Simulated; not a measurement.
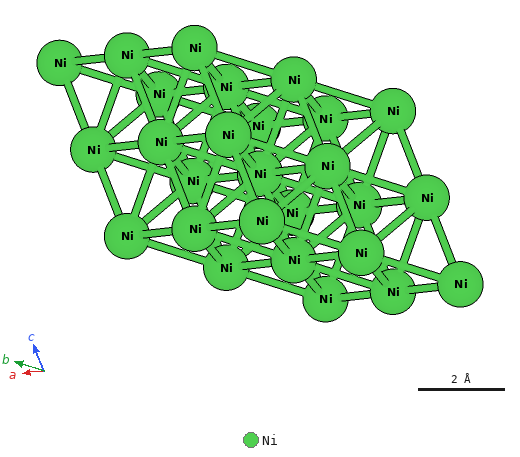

**Figure 1.** The input geometry (ball-and-stick view of the cell of the calculation, seen at an oblique angle). An atom can appear more than once, as a periodic image. Near neighbours in the periodic cell (some may lie outside the picture): Ni has 12 Ni at 2.45 Å.

**Geometry relaxation, with input and output: Ni (part 1 of 2)**

The run: geometry relaxation of Ni (Fm-3m, 8 atoms in the cell). Method and program: DFT PBEsol, scalar-relativistic, plane waves, PAW, spin-polarised.

The structure derives from an entry of the Crystallography Open Database. It belongs to a series of runs on one base structure; here: 8 of 8 Pt sites taken by Ni, cell and atoms relaxed. Figures and captions count atoms from 1; the log counts them from 0 in places.

Log:
```
Engine: dft, x86_64-unknown-linux-gnu
Pseudopotentials: kind: paw
Pseudopotential: Ni, paw, valence charge 18, recommended cutoff 420 eV (normal), Ni.paw
Functional definition: PBEsol
  exchange = pbesol_x
  correlation = pbesol_c
Crystal: 8 atoms, lattice volume = 83.070 Å³
Basis set: ecut = 420 eV, 1639 PW (Γ), exchange–correlation on 72×72×72 points (8 copies of the dense FFT grid, shifted against one another)
Bands: 90, of which v1, the nominal top of the filled ones, is band 72 counted from 1 (71 counted from 0)
Symmetry: 384 space group operations
Space group: Fm-3m (ITA 225), of the structure as read, at distance tolerance 4.4e-5 Å
Magnetic group: BNS 225.116 (UNI 1618), of the structure as read, at distance tolerance 4.4e-5 Å
k-points: 29 of 512
Non-local potential: Ni, projectors of the file, l = 0: 3, l = 1: 2, l = 2: 3, l = 3: 1
PAW form: soft (Blöchl's): semilocal exchange-correlation on the pseudo side does not see the compensation charge
PAW frozen core: Ni, regenerated for the run's functional, and the local potential with it (the file was generated under x = pbe(κ = 0.804, μ = 0.2195149727645171), c = pbe(β = 0.06672455060314922))
PAW one-centre angular grid: Ni, 590 points (default); XC on 64 Gauss nodes
Initial density: superposition of atomic densities (chi_scale 0.1, normalization cell)
Starting moments: Σ|m| = 5.84 μB on 8 of 8 sites
Initial wavefunctions: pseudopotential atomic-orbital guess
Functional: x = pbesol(κ = 0.804, μ = 0.12345679012345678), c = pbesol(β = 0.046)
SCF iter   1: F=—  HF=-46434.221995 eV  |F-HF|=—  |Δ(HF+E_count)|=         —  Δρ=8.69e-2 (↑3.40e-2 ↓8.69e-2)  dr2=7.11e0  dr2_m=5.47e-1  M=6.125 μB ∫|m|=6.419 μB  β_m=0.30  ethr=3.10e-3  ⟨swp⟩=4.5  Hψ=15549  notcnv=0  defer=116
Mixer restart at iter 1: flushing history
preconditioner: auto → Kerker (q_TF=auto, 2.990 Å⁻¹)  [metal: Δε(μ)=0.007 eV  Ē_g=8.653 eV  σ=0.100 eV  W_gap=0.04  n_scr=26 (ndim 8)  ℏωp=36.4 eV  f_vac=0.000  D(μ)=13.04/eV (n_scr^D=180)]
spin=Collinear: Kerker preconditioning applied to the charge; magnetization (m = ρ↑ − ρ↓) channel mixes plain (no charge-response kernel on spin).
SCF iter   2: F=—  HF=-46432.448219 eV  |F-HF|=—  |Δ(HF+E_count)|=    1.77e0  Δρ=2.35e-2 (↑2.35e-2 ↓2.11e-2)  dr2=1.02e-1  dr2_m=2.79e-1  M=6.009 μB ∫|m|=6.390 μB  β_m=0.31  ethr=3.10e-3  ⟨swp⟩=2.3  Hψ=8401  notcnv=0  defer=506
SCF iter   3: F=—  HF=-46432.287773 eV  |F-HF|=—  |Δ(HF+E_count)|=         —  Δρ=6.10e-2 (↑1.67e-2 ↓6.10e-2)  dr2=1.42e0  dr2_m=1.03e0  M=7.056 μB ∫|m|=7.554 μB  β_m=1.00  ethr=7.11e-5  ⟨swp⟩=2.1  Hψ=9517  notcnv=0  defer=506
Mixer restart at iter 3: flushing history
SCF iter   4: F=—  HF=-46441.121764 eV  |F-HF|=—  |Δ(HF+E_count)|=    8.83e0  Δρ=1.27e-1 (↑4.85e-2 ↓1.27e-1)  dr2=1.30e1  dr2_m=1.35e0  M=4.845 μB ∫|m|=5.533 μB  β_m=0.31  ethr=3.47e-5  ⟨swp⟩=3.3  Hψ=12723  notcnv=0  defer=506
SCF iter   5: F=—  HF=-46439.269754 eV  |F-HF|=—  |Δ(HF+E_count)|=    1.85e0  Δρ=4.62e-2 (↑1.24e-2 ↓4.62e-2)  dr2=8.44e-1  dr2_m=5.85e-1  M=4.933 μB ∫|m|=5.640 μB  β_m=0.37  ethr=3.47e-5  ⟨swp⟩=3.3  Hψ=14060  notcnv=0  defer=525
SCF iter   6: F=—  HF=-46439.675473 eV  |F-HF|=—  |Δ(HF+E_count)|=   4.06e-1  Δρ=3.12e-2 (↑8.12e-3 ↓3.12e-2)  dr2=4.62e-1  dr2_m=2.50e-1  M=4.812 μB ∫|m|=5.497 μB  β_m=0.60  ethr=3.47e-5  ⟨swp⟩=2.0  Hψ=8581  notcnv=0  defer=525
SCF iter   7: F=—  HF=-46439.804800 eV  |F-HF|=—  |Δ(HF+E_count)|=   1.29e-1  Δρ=5.35e-3 (↑2.84e-3 ↓5.35e-3)  dr2=1.23e-2  dr2_m=3.22e-3  M=4.698 μB ∫|m|=5.328 μB  β_m=0.80  ethr=3.47e-5  ⟨swp⟩=2.0  Hψ=9385  notcnv=0  defer=522
SCF iter   8: F=—  HF=-46439.825505 eV  |F-HF|=—  |Δ(HF+E_count)|=   2.07e-2  Δρ=1.69e-3 (↑1.69e-3 ↓7.01e-4)  dr2=8.38e-4  dr2_m=6.27e-4  M=4.727 μB ∫|m|=5.360 μB  β_m=0.90  ethr=8.57e-6  ⟨swp⟩=2.0  Hψ=8768  notcnv=0  defer=521
SCF iter   9: F=—  HF=-46439.825464 eV  |F-HF|=—  |Δ(HF+E_count)|=   4.11e-5  Δρ=4.09e-4 (↑4.09e-4 ↓2.64e-4)  dr2=1.83e-4  dr2_m=4.73e-6  M=4.726 μB ∫|m|=5.357 μB  β_m=0.91  ethr=5.82e-7  ⟨swp⟩=2.1  Hψ=7665  notcnv=0  defer=520
SCF iter  10: F=—  HF=-46439.825431 eV  |F-HF|=—  |Δ(HF+E_count)|=   3.26e-5  Δρ=8.20e-5 (↑6.60e-5 ↓8.20e-5)  dr2=1.25e-5  dr2_m=7.08e-8  M=4.724 μB ∫|m|=5.355 μB  β_m=0.96  ethr=1.27e-7  ⟨swp⟩=2.2  Hψ=7959  notcnv=0  defer=520
SCF iter  11: F=—  HF=-46439.825429 eV  |F-HF|=—  |Δ(HF+E_count)|=   2.04e-6  Δρ=3.55e-5 (↑2.00e-5 ↓3.55e-5)  dr2=1.46e-6  dr2_m=5.37e-8  M=4.724 μB ∫|m|=5.355 μB  β_m=0.98  ethr=8.71e-9  ⟨swp⟩=2.0  Hψ=7702  notcnv=0  defer=520
SCF iter  12: F=—  HF=-46439.825429 eV  |F-HF|=—  |Δ(HF+E_count)|=   2.86e-7  Δρ=6.95e-6 (↑3.96e-6 ↓6.95e-6)  dr2=5.49e-8  dr2_m=2.12e-9  M=4.724 μB ∫|m|=5.355 μB  β_m=0.99  ethr=1.01e-9  ⟨swp⟩=2.2  Hψ=7497  notcnv=0  defer=520
SCF iter  13: F=-46439.825429 eV  HF=-46439.825429 eV  |F-HF|=9.09e-10  |Δ(HF+E_count)|=   5.99e-9  Δρ=9.62e-7 (↑7.68e-7 ↓9.62e-7)  dr2=1.47e-9  dr2_m=1.01e-11  M=4.724 μB ∫|m|=5.355 μB  ethr=3.81e-11  ⟨swp⟩=6.4  Hψ=22275  notcnv=0
SCF 1 converged in 13 iterations: F = -46439.825429 eV  dr2 = 1.47e-9
  greatest PAW one-centre occupation: 1.001 electrons in one spin orbital (limit 2), on the Ni atom at site 7 (counted from 0), in its partial waves of l = 1
relax step   1: F+E_penalty+E_count = -46439.82542895 eV  Δ(F+E_penalty+E_count) = +0.000e0 eV  max|allowed force component| = 2.795e-28 eV/Å  Δτ_max = 0.0000 Å  P = -0.298 GPa  Ω = 83.070 Å³  (13 SCF iters, dr2 threshold 1.00e-7 eV, accepted)
Crystal: 8 atoms, lattice volume = 83.017 Å³
Initial density: handed on by an earlier stage of this run
Starting moments: Σ|m| = 5.84 μB on 8 of 8 sites; this step starts from the density that it was given
Initial wavefunctions: those handed on with the density
iter 1 solved again at ethr=1.96e-8 eV; its pass at ethr=3.10e-3 eV (dr2=2.82e-5 eV) is discarded
SCF iter   1: F=—  HF=-46439.825524 eV  |F-HF|=—  |Δ(HF+E_count)|=         —  Δρ=1.23e-4 (↑1.19e-4 ↓1.23e-4)  dr2=2.88e-5  dr2_m=2.19e-8  M=4.724 μB ∫|m|=5.354 μB  β_m=0.65  ethr=1.96e-8  ⟨swp⟩=2.0  Hψ=18713  notcnv=0
preconditioner: auto → Kerker (q_TF=auto, 1.945 Å⁻¹)  [metal: Δε(μ)=0.009 eV  Ē_g=9.284 eV  σ=0.100 eV  W_gap=0.05  n_scr=14 (ndim 8)  ℏωp=36.5 eV  f_vac=0.000  D(μ)=12.61/eV (n_scr^D=180)]
spin=Collinear: Kerker preconditioning applied to the charge; magnetization (m = ρ↑ − ρ↓) channel mixes plain (no charge-response kernel on spin).
SCF iter   2: F=—  HF=-46439.825525 eV  |F-HF|=—  |Δ(HF+E_count)|=   1.41e-6  Δρ=1.34e-4 (↑1.24e-4 ↓1.34e-4)  dr2=2.59e-5  dr2_m=3.27e-8  M=4.724 μB ∫|m|=5.354 μB  β_m=0.31  ethr=1.96e-8  ⟨swp⟩=2.0  Hψ=8442  notcnv=0
SCF iter   3: F=—  HF=-46439.825516 eV  |F-HF|=—  |Δ(HF+E_count)|=   9.77e-6  Δρ=1.11e-5 (↑1.11e-5 ↓9.92e-6)  dr2=2.00e-7  dr2_m=1.20e-8  M=4.724 μB ∫|m|=5.354 μB  β_m=0.48  ethr=1.80e-8  ⟨swp⟩=2.0  Hψ=7447  notcnv=0
SCF iter   4: F=—  HF=-46439.825519 eV  |F-HF|=—  |Δ(HF+E_count)|=   2.97e-6  Δρ=2.10e-5 (↑9.86e-6 ↓2.10e-5)  dr2=4.05e-7  dr2_m=2.81e-8  M=4.724 μB ∫|m|=5.354 μB  β_m=0.48  ethr=1.39e-10  ⟨swp⟩=2.0  Hψ=9274  notcnv=0
SCF iter   5: F=—  HF=-46439.825520 eV  |F-HF|=—  |Δ(HF+E_count)|=   1.12e-6  Δρ=1.03e-5 (↑2.16e-6 ↓1.03e-5)  dr2=6.11e-8  dr2_m=1.74e-8  M=4.724 μB ∫|m|=5.353 μB  β_m=0.74  ethr=1.39e-10  ⟨swp⟩=2.0  Hψ=7616  notcnv=0
SCF iter   6: F=-46439.825521 eV  HF=-46439.825521 eV  |F-HF|=1.35e-7  |Δ(HF+E_count)|=   1.36e-6  Δρ=1.18e-5 (↑5.76e-6 ↓1.18e-5)  dr2=1.62e-7  dr2_m=7.66e-9  M=4.723 μB ∫|m|=5.353 μB  ethr=4.24e-11  ⟨swp⟩=2.0  Hψ=18773  notcnv=0
SCF 2 converged in 6 iterations: F = -46439.825521 eV  dr2 = 1.62e-7
relax step   2: F+E_penalty+E_count = -46439.82552092 eV  Δ(F+E_penalty+E_count) = -9.196e-5 eV  max|allowed force component| = 6.491e-29 eV/Å  Δτ_max = 0.0000 Å  P = -0.150 GPa  Ω = 83.017 Å³  energy of the carried Pulay correction = +1.824e-5 eV  (6 SCF iters, dr2 threshold 2.22e-7 eV, accepted)
Initial wavefunctions: pseudopotential atomic-orbital guess (no wavefunctions were taken with the density)
iter 1 solved again at ethr=6.40e-9 eV; its pass at ethr=3.10e-3 eV (dr2=9.22e-6 eV) is discarded
SCF iter   1: F=—  HF=-46439.825494 eV  |F-HF|=—  |Δ(HF+E_count)|=         —  Δρ=5.19e-6 (↑1.45e-6 ↓5.19e-6)  dr2=2.15e-8  dr2_m=3.10e-9  M=4.723 μB ∫|m|=5.353 μB  β_m=0.65  ethr=6.40e-9  ⟨swp⟩=4.3  Hψ=33120  notcnv=0
preconditioner: auto → Kerker (q_TF=auto, 1.945 Å⁻¹)  [metal: Δε(μ)=0.010 eV  Ē_g=9.285 eV  σ=0.100 eV  W_gap=0.05  n_scr=14 (ndim 8)  ℏωp=36.5 eV  f_vac=0.000  D(μ)=12.61/eV (n_scr^D=180)]
spin=Collinear: Kerker preconditioning applied to the charge; magnetization (m = ρ↑ − ρ↓) channel mixes plain (no charge-response kernel on spin).
SCF iter   2: F=—  HF=-46439.825491 eV  |F-HF|=—  |Δ(HF+E_count)|=   2.90e-6  Δρ=3.81e-6 (↑3.81e-6 ↓1.44e-6)  dr2=8.12e-9  dr2_m=1.31e-9  M=4.723 μB ∫|m|=5.353 μB  β_m=0.38  ethr=1.49e-11  ⟨swp⟩=2.2  Hψ=9616  notcnv=0
SCF iter   3: F=—  HF=-46439.825491 eV  |F-HF|=—  |Δ(HF+E_count)|=   5.35e-9  Δρ=2.19e-6 (↑7.31e-7 ↓2.19e-6)  dr2=2.64e-9  dr2_m=1.23e-9  M=4.723 μB ∫|m|=5.353 μB  β_m=0.61  ethr=5.64e-12  ⟨swp⟩=2.0  Hψ=8412  notcnv=0
SCF iter   4: F=—  HF=-46439.825491 eV  |F-HF|=—  |Δ(HF+E_count)|=   2.05e-8  Δρ=1.17e-6 (↑5.83e-7 ↓1.17e-6)  dr2=1.56e-9  dr2_m=6.98e-11  M=4.723 μB ∫|m|=5.353 μB  β_m=0.78  ethr=1.83e-12  ⟨swp⟩=2.0  Hψ=7755  notcnv=0
SCF iter   5: F=—  HF=-46439.825491 eV  |F-HF|=—  |Δ(HF+E_count)|=  8.51e-10  Δρ=1.18e-7 (↑1.18e-7 ↓1.08e-7)  dr2=1.92e-11  dr2_m=3.07e-14  M=4.723 μB ∫|m|=5.353 μB  β_m=0.75  ethr=1.08e-12  ⟨swp⟩=2.1  Hψ=8264  notcnv=0
SCF iter   6: F=-46439.825491 eV  HF=-46439.825491 eV  |F-HF|=1.46e-11  |Δ(HF+E_count)|=  1.46e-11  Δρ=2.84e-8 (↑2.84e-8 ↓2.66e-8)  dr2=1.07e-12  dr2_m=1.26e-15  M=4.723 μB ∫|m|=5.353 μB  ethr=1.00e-12  ⟨swp⟩=2.0  Hψ=14448  notcnv=0
SCF 3 converged in 6 iterations: F = -46439.825491 eV  dr2 = 1.07e-12
relax step   3: F+E_penalty+E_count = -46439.82549108 eV  Δ(F+E_penalty+E_count) = +2.984e-5 eV  max|allowed force component| = 2.588e-29 eV/Å  Δτ_max = 0.0000 Å  P = -0.151 GPa  Ω = 83.017 Å³  stress off target by 1.51e-1 GPa  SCF on the basis re-selected at this cell (its energy is not comparable with the rows above)  (6 SCF iters)
basis re-selected at this cell: Δ(F+E_penalty+E_count) = +2.984e-5 eV, ΔP = -0.001 GPa vs the last step (what re-selecting the basis moved, of the pressure what is left beyond the Pulay correction that the steps carried, after the strain that the cell walked since its last selection, with what the two solves' SCF thresholds leave and, on support functions, any second-order correction that the steps lacked; it is no measure of the basis error at this ecutwfc). This SCF's stress stands 1.51e-1 GPa from its target on what of the cell is left free (relax.cell.stress_tol is 1.50e-1 GPa) and its largest allowed force component is 2.59e-29 eV/Å (relax.f_tol is 1.50e-2 eV/Å): not within both, so this SCF does not close the relaxation
Crystal: 8 atoms, lattice volume = 82.963 Å³
iter 1 solved again at ethr=2.04e-8 eV; its pass at ethr=3.10e-3 eV (dr2=2.94e-5 eV) is discarded
SCF iter   1: F=—  HF=-46439.825538 eV  |F-HF|=—  |Δ(HF+E_count)|=         —  Δρ=1.25e-4 (↑1.21e-4 ↓1.25e-4)  dr2=2.98e-5  dr2_m=2.29e-8  M=4.723 μB ∫|m|=5.353 μB  β_m=0.65  ethr=2.04e-8  ⟨swp⟩=2.0  Hψ=18722  notcnv=0
preconditioner: auto → Kerker (q_TF=auto, 1.945 Å⁻¹)  [metal: Δε(μ)=0.009 eV  Ē_g=9.289 eV  σ=0.100 eV  W_gap=0.05  n_scr=14 (ndim 8)  ℏωp=36.5 eV  f_vac=0.000  D(μ)=12.59/eV (n_scr^D=180)]
spin=Collinear: Kerker preconditioning applied to the charge; magnetization (m = ρ↑ − ρ↓) channel mixes plain (no charge-response kernel on spin).
SCF iter   2: F=—  HF=-46439.825540 eV  |F-HF|=—  |Δ(HF+E_count)|=   1.55e-6  Δρ=1.37e-4 (↑1.27e-4 ↓1.37e-4)  dr2=2.70e-5  dr2_m=3.44e-8  M=4.723 μB ∫|m|=5.352 μB  β_m=0.31  ethr=2.04e-8  ⟨swp⟩=2.0  Hψ=8435  notcnv=0
SCF iter   3: F=—  HF=-46439.825530 eV  |F-HF|=—  |Δ(HF+E_count)|=   1.02e-5  Δρ=1.12e-5 (↑1.12e-5 ↓1.01e-5)  dr2=2.03e-7  dr2_m=1.26e-8  M=4.723 μB ∫|m|=5.352 μB  β_m=0.48  ethr=1.87e-8  ⟨swp⟩=2.0  Hψ=7448  notcnv=0
SCF iter   4: F=—  HF=-46439.825533 eV  |F-HF|=—  |Δ(HF+E_count)|=   3.13e-6  Δρ=2.15e-5 (↑1.02e-5 ↓2.15e-5)  dr2=4.27e-7  dr2_m=2.91e-8  M=4.723 μB ∫|m|=5.352 μB  β_m=0.48  ethr=1.41e-10  ⟨swp⟩=2.0  Hψ=9281  notcnv=0
SCF iter   5: F=—  HF=-46439.825534 eV  |F-HF|=—  |Δ(HF+E_count)|=   1.19e-6  Δρ=1.04e-5 (↑2.17e-6 ↓1.04e-5)  dr2=6.26e-8  dr2_m=1.81e-8  M=4.723 μB ∫|m|=5.352 μB  β_m=0.74  ethr=1.41e-10  ⟨swp⟩=2.1  Hψ=8014  notcnv=0
SCF iter   6: F=—  HF=-46439.825535 eV  |F-HF|=—  |Δ(HF+E_count)|=   1.34e-6  Δρ=3.90e-6 (↑9.94e-7 ↓3.90e-6)  dr2=1.15e-8  dr2_m=2.77e-9  M=4.722 μB ∫|m|=5.352 μB  β_m=0.87  ethr=4.35e-11  ⟨swp⟩=2.0  Hψ=9518  notcnv=0
SCF iter   7: F=-46439.825535 eV  HF=-46439.825535 eV  |F-HF|=3.64e-10  |Δ(HF+E_count)|=   5.78e-8  Δρ=8.11e-7 (↑3.03e-7 ↓8.11e-7)  dr2=6.43e-10  dr2_m=5.13e-11  M=4.722 μB ∫|m|=5.352 μB  ethr=7.99e-12  ⟨swp⟩=2.0  Hψ=17732  notcnv=0
SCF 4 converged in 7 iterations: F = -46439.825535 eV  dr2 = 6.43e-10
relax step   4: F+E_penalty+E_count = -46439.82553538 eV  Δ(F+E_penalty+E_count) = -4.430e-5 eV  max|allowed force component| = 4.363e-28 eV/Å  Δτ_max = 0.0000 Å  P = -0.002 GPa  Ω = 82.963 Å³  energy of the carried Pulay correction = +1.869e-5 eV  (7 SCF iters, dr2 threshold 5.69e-8 eV, accepted)
iter 1 solved again at ethr=6.08e-9 eV; its pass at ethr=3.10e-3 eV (dr2=8.75e-6 eV) is discarded
SCF iter   1: F=—  HF=-46439.825523 eV  |F-HF|=—  |Δ(HF+E_count)|=         —  Δρ=1.24e-6 (↑7.14e-7 ↓1.24e-6)  dr2=1.21e-9  dr2_m=5.51e-11  M=4.722 μB ∫|m|=5.352 μB  β_m=0.65  ethr=6.08e-9  ⟨swp⟩=4.4  Hψ=33347  notcnv=0
preconditioner: auto → Kerker (q_TF=auto, 1.945 Å⁻¹)  [metal: Δε(μ)=0.010 eV  Ē_g=9.290 eV  σ=0.100 eV  W_gap=0.05  n_scr=14 (ndim 8)  ℏωp=36.5 eV  f_vac=0.000  D(μ)=12.60/eV (n_scr^D=180)]
spin=Collinear: Kerker preconditioning applied to the charge; magnetization (m = ρ↑ − ρ↓) channel mixes plain (no charge-response kernel on spin).
SCF iter   2: F=—  HF=-46439.825520 eV  |F-HF|=—  |Δ(HF+E_count)|=   3.49e-6  Δρ=1.44e-6 (↑1.44e-6 ↓1.15e-6)  dr2=2.79e-9  dr2_m=1.71e-11  M=4.722 μB ∫|m|=5.352 μB  β_m=0.30  ethr=1.00e-12  ⟨swp⟩=3.1  Hψ=12512  notcnv=0
SCF iter   3: F=—  HF=-46439.825520 eV  |F-HF|=—  |Δ(HF+E_count)|=   1.22e-9  Δρ=3.49e-7 (↑3.49e-7 ↓2.47e-7)  dr2=6.41e-11  dr2_m=2.28e-11  M=4.722 μB ∫|m|=5.352 μB  β_m=0.65  ethr=1.00e-12  ⟨swp⟩=2.7  Hψ=9616  notcnv=0
SCF iter   4: F=—  HF=-46439.825520 eV  |F-HF|=—  |Δ(HF+E_count)|=  1.89e-10  Δρ=7.31e-7 (↑5.66e-7 ↓7.31e-7)  dr2=7.44e-10  dr2_m=5.64e-12  M=4.722 μB ∫|m|=5.352 μB  β_m=0.61  ethr=1.00e-12  ⟨swp⟩=2.2  Hψ=6750  notcnv=0  recentre
SCF iter   5: F=-46439.825520 eV  HF=-46439.825520 eV  |F-HF|=1.46e-11  |Δ(HF+E_count)|=  1.53e-10  Δρ=2.30e-7 (↑8.02e-8 ↓2.30e-7)  dr2=2.73e-11  dr2_m=5.27e-12  M=4.722 μB ∫|m|=5.352 μB  ethr=1.00e-12  ⟨swp⟩=2.1  Hψ=14979  notcnv=0
SCF 5 converged in 5 iterations: F = -46439.825520 eV  dr2 = 2.73e-11
relax step   5: F+E_penalty+E_count = -46439.82551970 eV  Δ(F+E_penalty+E_count) = +1.568e-5 eV  max|allowed force component| = 2.720e-28 eV/Å  Δτ_max = 0.0000 Å  P = -0.001 GPa  Ω = 82.963 Å³  stress off target by 1.27e-3 GPa  SCF on the basis re-selected at this cell (its energy is not comparable with the rows above)  (5 SCF iters)
```

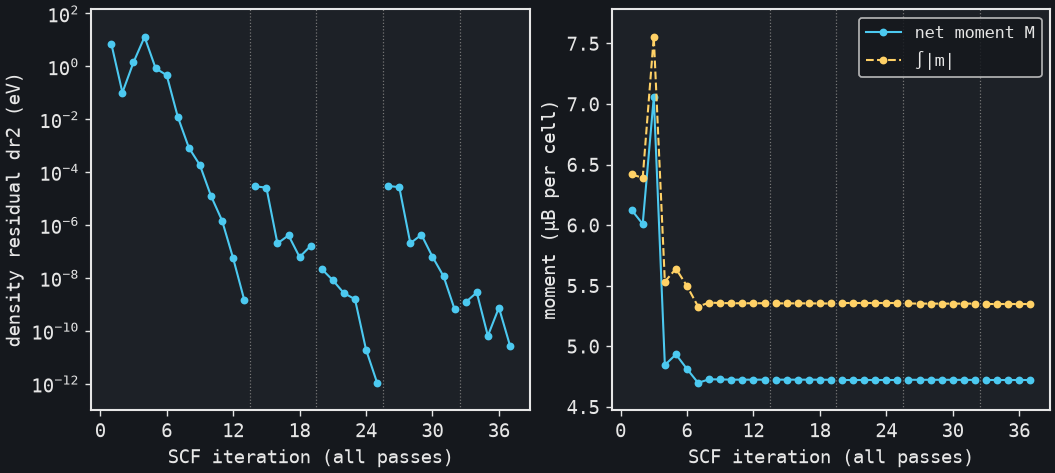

**Figure 2.** Convergence of the self-consistent field: density residual dr2 and magnetic moment against the SCF iteration. The dotted lines part the SCF passes of the relaxation: geometry steps, rejected trials and re-solves on a re-selected basis. The 5 passes take 5 to 13 iterations each, 37 in all. The net moment goes from 6.1 to 4.7 μB per cell, with excursions between 4.7 and 7.1 on the way.

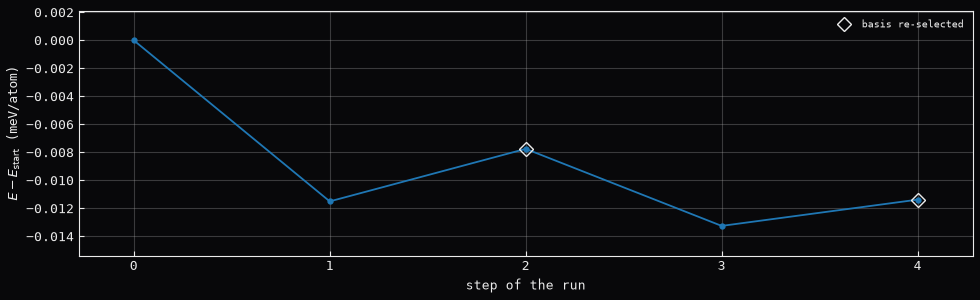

**Figure 3.** Progress of the relaxation, step by step (the first geometry is step 0 here and step 1 in the log). After 2 geometry steps the energy has fallen by next to nothing (0.0 meV per atom). All forces vanish by symmetry, so only the cell relaxes. Pressure: −0.30 GPa at the start and 0.00 GPa at the end. The atoms keep their places relative to the cell (all moves are under 0.005 Å). The volume changes by −0.1 %, with a = b = c 4.898 → 4.896 Å (0.0 %). The space group stays Fm-3m (No. 225). The energy change given includes the shifts at the re-selections in mid-walk, which come without any move. A last SCF at the same geometry on a re-selected plane-wave basis shifts the energy by +0.0 meV per atom.

Time and hardware: the PBEsol cell relaxation behind this (8 atoms in its input) took 2.2 min of wall time on one thread of Intel Xeon Platinum 8259CL (Skylake/Cascade Lake), with a peak memory of 0.72 GiB. The command was `dft run input.yaml --threads 1 --pin off --max-ram 2560MiB --backend cpu --events-out ev --progress --plain --runs-dir out`. The host was shared with other jobs. The program was a development build.
